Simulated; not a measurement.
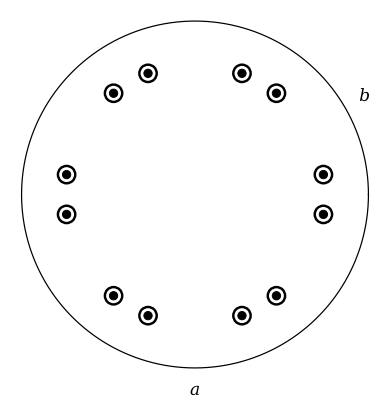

Stereographic projection: filled dots lie in the upper hemisphere, open rings in the lower. The c axis points at the viewer. The poles are all faces of one general form. Computed from the symmetry operations of a computed or model structure of composition MoSe2.

> Identify the point group and its elements.

6/mmm (D6h), order 24, hexagonal system: one sixfold axis, six twofold axes, seven mirror planes, an inversion centre.

> Can such a crystal be piezoelectric, pyroelectric or chiral?

It is centrosymmetric, so neither piezoelectric nor pyroelectric; it is not chiral.

Timing: a run of the PBE+D3(BJ) cell relaxation behind this needed 24 s on one thread of Intel Xeon Platinum 8259CL (Skylake/Cascade Lake). Shared host; development build.
